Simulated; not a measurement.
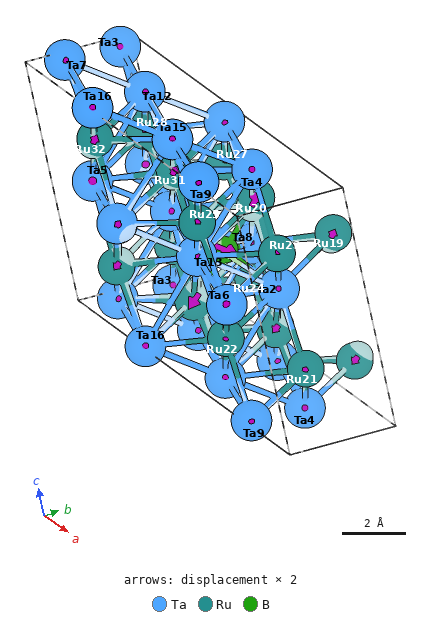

This is a relaxation of a defect cell of composition Ta$_{16}$BRu$_{16}$. The starting structure is drawn faded, the final one solid; purple arrows show the displacements, 2 times their true length.

Style: ball-and-stick. Shown: the cell of the calculation (origin shifted), slightly off an axis.

Case: B interstitial, charge +0, atoms relaxed at the host's cell.

Method: DFT PBE, scalar-relativistic, plane waves, PAW.

Input
```yaml
crystal:
  lattice:
    - [-6.1126787013, -6.1126787013, 0.0]
    - [6.1126787013, -6.1126787013, 0.0]
    - [0.0, 6.1126787013, 6.845192547]
  atoms:
    - { symbol: Ta, position: [0.625, 0.375, 0.25] }
    - { symbol: Ta, position: [0.375, 0.125, 0.25] }
    - { symbol: Ta, position: [0.625, 0.375, 0.75] }
    - { symbol: Ta, position: [0.375, 0.125, 0.75] }
    - { symbol: Ta, position: [0.625, 0.875, 0.25] }
    - { symbol: Ta, position: [0.375, 0.625, 0.25] }
    - { symbol: Ta, position: [0.625, 0.875, 0.75] }
    - { symbol: Ta, position: [0.125, 0.375, 0.25] }
    - { symbol: Ta, position: [0.375, 0.625, 0.75] }
    - { symbol: Ta, position: [0.875, 0.125, 0.25] }
    - { symbol: Ta, position: [0.125, 0.375, 0.75] }
    - { symbol: Ta, position: [0.875, 0.125, 0.75] }
    - { symbol: Ta, position: [0.125, 0.875, 0.25] }
    - { symbol: Ta, position: [0.875, 0.625, 0.25] }
    - { symbol: Ta, position: [0.125, 0.875, 0.75] }
    - { symbol: Ta, position: [0.875, 0.625, 0.75] }
    - { symbol: Ru, position: [0.5, 0.5, 0.0] }
    - { symbol: Ru, position: [0.25, 0.25, 0.0] }
    - { symbol: Ru, position: [0.5, 0.5, 0.5] }
    - { symbol: Ru, position: [0.25, 0.25, 0.5] }
    - { symbol: Ru, position: [0.5, 0.0, 0.0] }
    - { symbol: Ru, position: [0.25, 0.75, 0.0] }
    - { symbol: Ru, position: [0.5, 0.0, 0.5] }
    - { symbol: Ru, position: [0.0, 0.5, 0.0] }
    - { symbol: Ru, position: [0.25, 0.75, 0.5] }
    - { symbol: Ru, position: [0.75, 0.25, 0.0] }
    - { symbol: Ru, position: [0.0, 0.5, 0.5] }
    - { symbol: Ru, position: [0.75, 0.25, 0.5] }
    - { symbol: Ru, position: [0.0, 0.0, 0.0] }
    - { symbol: Ru, position: [0.75, 0.75, 0.0] }
    - { symbol: Ru, position: [0.0, 0.0, 0.5] }
    - { symbol: Ru, position: [0.75, 0.75, 0.5] }
    - { symbol: B, position: [0.078125, 0.078125, 0.25] }
basis:
  ecutwfc: 420
  xc_grid: 2
kpoints:
  mp_grid: { grid: [4, 4, 4], shift: [0.0, 0.0, 0.0] }
hamiltonian:
  xc: pbe
scf:
  occupations: { method: gaussian, width: 0.1 }
output:
  forces: true
  stress: false
  eigenvalues: true
  write_density: true
  write_potential: true
  elf: true
  volumetric_format: npy
relax:
  adjacent_minimum: "off"
  f_tol: 0.025
  max_steps: 45
```

Launched with:
```bash
dft run input.yaml --threads 4 --pin off --max-ram 10240MiB --backend cpu --events-out ev --progress --plain --runs-dir out
```

Atoms of which element are displaced furthest, and by how much?

Boron: up to 0.56 Å, against 0.32 Å for ruthenium.

What happened in the run?

The largest move is that of B33, 0.56 Å along [1 1 0]. Largest moves by element: B 0.56 Å, Ru 0.32 Å, Ta 0.12 Å. The cell doesn't change. Among the contacts that change: Ta2–B33 2.598 → 2.182 Å, Ta10–B33 1.802 → 2.183 Å, Ru20–B33 1.805 → 2.035 Å, Ta10–Ru20 2.757 → 2.984 Å. Bond angles that change, for instance: Ru20–B33–Ru29 143.0° → 180.0°, Ta10–B33–Ta13 116.0° → 87.0°, Ta2–B33–Ta10 158.0° → 180.0°. After 7 accepted moves (8 points after the start) the energy has fallen by 5.850 eV per cell of the calculation. Largest force component: 8.2 eV/Å at the start, 0.02 eV/Å at the end. 1 step only repeated the SCF at the same geometry. The run took 23 min on 4 threads of Arm Neoverse V1 (shared host), peak memory 4 GiB.
